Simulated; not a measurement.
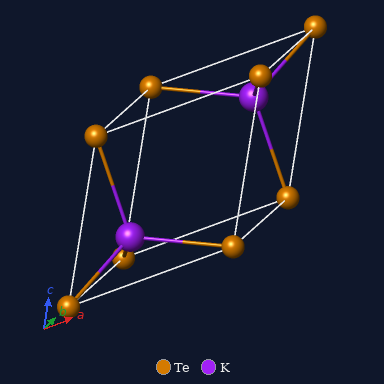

System: K₂Te, space group Fm-3m (No. 225). The picture shows the cell.

Starting cell:
```
CELL_PARAMETERS angstrom
0.00000 4.07600 4.07600
4.07600 0.00000 4.07600
4.07600 4.07600 0.00000
ATOMIC_POSITIONS crystal
Te 0.00000 0.00000 0.00000
K 0.75000 0.75000 0.75000
K 0.25000 0.25000 0.25000
```

Method: Born effective charges by linear response at the zone centre, in units of the proton charge, Cartesian axes of the given cell; plane-wave DFT, no spin polarisation. Level: PBE.

- k mesh: 6×6×6
- occupations: fixed
- potentials: built-in PAW
- wave cutoff: 420 eV
- density cutoff: 1680 eV
- program settings: xc grid level 2, xc grid task field_response

Predict the mean Born effective charge of each atom. The cases: Te; K 1; K 2.

The largest in size is that of Te, −1.92 e, and the charges add up to 0.00 e. The charges are isotropic.

| atom | mean Born effective charge (e) |
| --- | --- |
| Te | −1.924 |
| K 1 | 0.962 |
| K 2 | 0.962 |

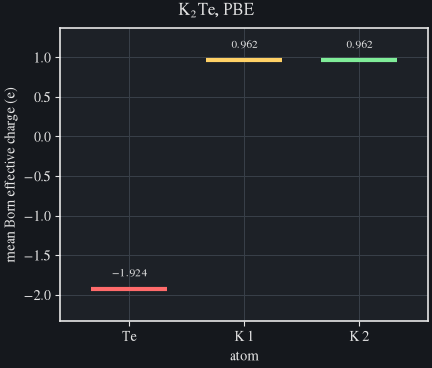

Note: spin-orbit coupling left out, heavy elements.

Timing: the run behind this (3 atoms in its input) took 35 s (wall time) on 2 threads of Arm Neoverse V2, with a peak memory of 0.68 GiB. The command was `dft run input.yaml --threads 2 --pin off --max-ram 5632MiB --backend cpu --events-out ev --progress --plain --runs-dir out`. The host was shared, so the time is rough. The program was a development build.
